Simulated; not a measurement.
**A series of single points on WSe2**

System: WSe2 (P2₁/m, 6 atoms in the cell).
Method: DFT PBE+D3(BJ), scalar-relativistic, plane waves, PAW, no spin polarisation.

The 8 runs differ only in the geometry, by a shift of atoms along one path in a fixed cell. The shift s is measured from run 5: W1 moves along the Cartesian direction (−0.71, −0.71, 0.00), and W2, Se3, Se4, Se5 and Se6 with it in fixed proportion. The structure derives from an entry of the Crystallography Open Database.

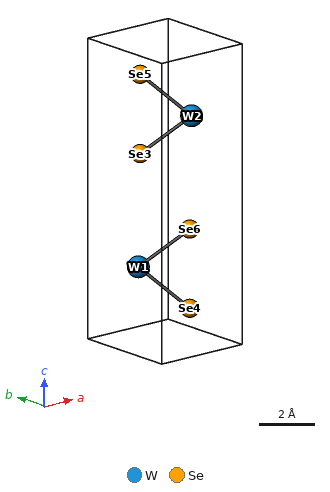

Figure 1. The structure of run 5 (ball-and-stick view of the cell of the calculation, seen at an oblique angle; atoms are numbered from 1 in the order of the input).

## Input of run 5
```yaml
crystal:
  lattice:
    - [3.2790275604, 0.0, 0.0]
    - [-1.6395137802, 2.839721167, 0.0]
    - [0.0, 0.0, 12.7886113462]
  atoms:
    - { symbol: W, position: [0.299318521, 0.6417660958, 0.25] }
    - { symbol: W, position: [0.700681479, 0.3582339042, 0.75] }
    - { symbol: Se, position: [0.3671590641, 0.6914288202, 0.6182912225] }
    - { symbol: Se, position: [0.6328409359, 0.3085711798, 0.1182912225] }
    - { symbol: Se, position: [0.3671590641, 0.6914288202, 0.8817087775] }
    - { symbol: Se, position: [0.6328409359, 0.3085711798, 0.3817087775] }
basis:
  ecutwfc: 420
kpoints:
  mp_grid: { grid: [12, 12, 2] }
hamiltonian:
  xc: pbe
  dispersion: d3bj
scf:
  occupations: { method: gaussian, width: 0.05 }
output:
  forces: true
  stress: true
  eigenvalues: true
```

Command:
```bash
dft run input.yaml --threads 2 --pin off --max-ram 5120MiB --backend cpu --events-out ev --progress --plain --runs-dir out
```

Run 3 differs from it as follows:
```diff
-    - { symbol: W, position: [0.299318521, 0.6417660958, 0.25] }
-    - { symbol: W, position: [0.700681479, 0.3582339042, 0.75] }
-    - { symbol: Se, position: [0.3671590641, 0.6914288202, 0.6182912225] }
-    - { symbol: Se, position: [0.6328409359, 0.3085711798, 0.1182912225] }
-    - { symbol: Se, position: [0.3671590641, 0.6914288202, 0.8817087775] }
-    - { symbol: Se, position: [0.6328409359, 0.3085711798, 0.3817087775] }
+    - { symbol: W, position: [0.401362958, 0.7164678084, 0.25] }
+    - { symbol: W, position: [0.598637042, 0.2835321916, 0.75] }
+    - { symbol: Se, position: [0.2656818718, 0.6171423596, 0.6182912225] }
+    - { symbol: Se, position: [0.7343181282, 0.3828576404, 0.1182912225] }
+    - { symbol: Se, position: [0.2656818718, 0.6171423596, 0.8817087775] }
+    - { symbol: Se, position: [0.7343181282, 0.3828576404, 0.3817087775] }
```

## Results, with one run withheld

| run | shift s of W1 (Å) | free energy per atom, from the lowest run given (meV) | pressure (GPa) | gap on the mesh (eV) | force along the path (eV/Å) |
| --- | --- | --- | --- | --- | --- |
| 1 | −0.5000 | 24.31 | 0.76 | 0.81 | 0.729 |
| 2 | −0.4000 | 13.27 | 0.43 | 0.84 | 0.585 |
| 3 | −0.3000 | ? | ? | ? | ? |
| 4 | −0.2000 | 0.21 | 0.04 | 0.89 | 0.190 |
| 5 | 0.0000 | 0.00 | 0.03 | 0.89 | −0.152 |
| 6 | 0.1000 | 3.46 | 0.14 | 0.88 | −0.253 |
| 7 | 0.2500 | 10.55 | 0.38 | 0.87 | −0.292 |
| 8 | 0.3000 | 12.93 | 0.46 | 0.87 | −0.276 |

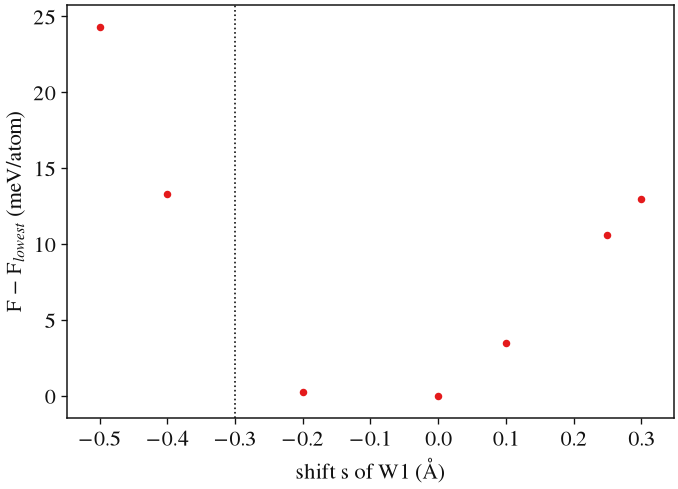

Figure 2. Free energy per atom of the runs given; the dotted line marks run 3.

What should run 3 give?

A cubic polynomial in the coordinate, fitted to the 7 runs given, misses them by at most 0.52 meV per atom. With x = s + 0.0643, it reads F = −0.75891 + 7.5996 x + 114.44 x² − 83.666 x³ (meV per atom). At run 3 it gives 4.90 meV per atom, and the run itself gives 5.07. The slope of the fit gives a force −dF/ds of 0.362 eV/Å along the path (summed over the atoms that move), and the printed forces give 0.394 eV/Å. The fit has its minimum at s = −0.0964 Å. The gap on the mesh lies between 0.81 eV (run 1) and 0.89 eV (run 5); run 3 has 0.87 eV. These are gaps of this functional on this mesh, which can miss the band edges; they aren't the measured gap.

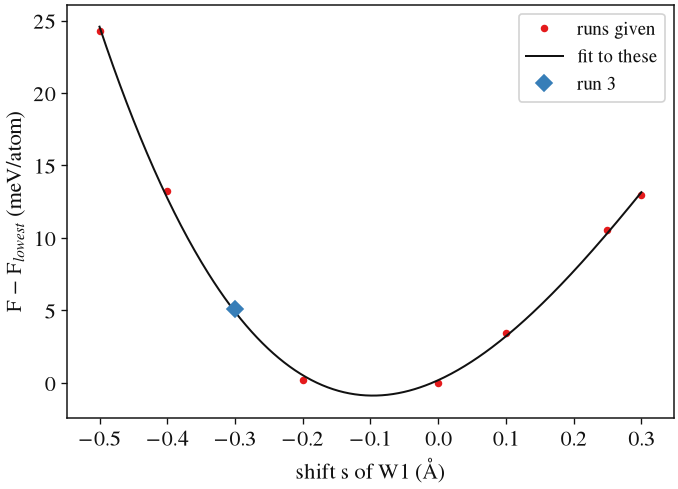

Figure 3. The fit and the withheld run.

## Output, shortened to warnings, some set-up lines, iterations and results (run 3)
```
Basis set: ecut = 420 eV, 2347 PW (Γ), exchange–correlation on 48×48×180 points (8 copies of the dense FFT grid, shifted against one another)
Symmetry: 4 space group operations
k-points: 148 of 288
Initial density: superposition of atomic densities (neutral atoms: chi_scale 0, normalization atom), corrected by the library's trained network
[...]
SCF iter   1: F=—  HF=-42651.960383 eV  |F-HF|=—  |Δ(HF+E_count)|=         —  Δρ=4.41e-3  dr2=7.31e-3  ethr=1.77e-3  ⟨swp⟩=6.3  Hψ=29965  notcnv=0  defer=5
SCF iter   2: F=—  HF=-42651.968837 eV  |F-HF|=—  |Δ(HF+E_count)|=   8.45e-3  Δρ=2.56e-3  dr2=1.92e-3  ethr=7.95e-6  ⟨swp⟩=2.0  Hψ=13011  notcnv=0  defer=42
SCF iter   3: F=—  HF=-42651.972846 eV  |F-HF|=—  |Δ(HF+E_count)|=   4.01e-3  Δρ=7.69e-4  dr2=8.53e-4  ethr=2.09e-6  ⟨swp⟩=2.0  Hψ=10688  notcnv=0  defer=5
SCF iter   4: F=—  HF=-42651.973000 eV  |F-HF|=—  |Δ(HF+E_count)|=   1.54e-4  Δρ=7.76e-5  dr2=3.83e-6  ethr=9.27e-7  ⟨swp⟩=2.1  Hψ=10671  notcnv=0  defer=5
SCF iter   5: F=—  HF=-42651.973040 eV  |F-HF|=—  |Δ(HF+E_count)|=   4.00e-5  Δρ=3.06e-5  dr2=6.36e-7  ethr=4.16e-9  ⟨swp⟩=2.0  Hψ=13952  notcnv=0  defer=5
SCF iter   6: F=—  HF=-42651.973041 eV  |F-HF|=—  |Δ(HF+E_count)|=   1.32e-6  Δρ=6.15e-6  dr2=3.84e-8  ethr=1.09e-10  ⟨swp⟩=6.7  Hψ=39158  notcnv=0
SCF iter   7: F=-42651.973041 eV  HF=-42651.973041 eV  |F-HF|=6.57e-9  |Δ(HF+E_count)|=   3.02e-8  Δρ=2.84e-6  dr2=8.56e-9  ethr=4.18e-11  ⟨swp⟩=4.0  Hψ=28691  notcnv=0
SCF 1 converged in 7 iterations: F = -42651.973041 eV  dr2 = 8.56e-9
SCF converged after 7 iterations
Free energy (F): -42651.973041 eV
Harris-Foulkes:  -42651.973041 eV  (|F-HF|=6.57e-9)
Internal energy: -42651.973041 eV  (E = F + TS)
E sigma→0 (E₀):  -42651.973041 eV
Fermi energy:    13.802789 eV
--- Per-component energies (eV) ---
  E_band       = -1648.593068
  E_kinetic    = 1380.076527
  E_local      = -11081.895888  (includes V_loc(G=0)·N_el)
  E_nonlocal   = -2379.691714
  E_hartree    = 5341.531657
  E_xc         = -953.583467
  E_vxc        = -874.298385  (∫ρ·V_xc dr)
  E_paw        = -24771.080984  (= ΣΔE_a)
  E_vpaw       = 624.154990  (= ΣTr[D̂ρ^β])
  E_aug_tail   = -0.002505  (compensation charges beyond the density's cutoff)
  E_ewald      = -10184.472974
  E_disp       = -2.853694  (pairwise vdW)
  E_smearing   = -0.000000  (= −TS)
  E_closure    = 0.000000  (closes the sum)
  Σ components = -42651.973041   (vs F -42651.973041, Δ=0.00e0)
--- Forces (eV/Å), atoms counted from 1 ---
  atom   1  W     -0.07417520    -0.06246270    -0.00000000
  atom   2  W      0.07417520     0.06246270     0.00000000
  atom   3  Se     0.04571425     0.02571765     0.04491822
  atom   4  Se    -0.04571425    -0.02571765     0.04491822
  atom   5  Se     0.04571425     0.02571765    -0.04491822
  atom   6  Se    -0.04571425    -0.02571765    -0.04491822
  max |Σ_I F_I| component: 6.94e-18 eV/Å
--- Stress (GPa, compression-positive) ---
        0.154089       0.045277      -0.000000
        0.045277      -0.042359       0.000000
       -0.000000       0.000000       0.447621
  P = ⅓ Tr σ = 0.1865 GPa (1.865 kbar)
```

Notes: Spin–orbit coupling is left out, which matters for W.

Timing: 8 timed runs behind this (PBE+D3(BJ) single point; inputs of 6 atoms) needed 24 to 29 s of wall time each (median 26 s), on 2 threads of Intel Xeon at 2.7 GHz. The hosts were shared with other jobs. The program was a development build.
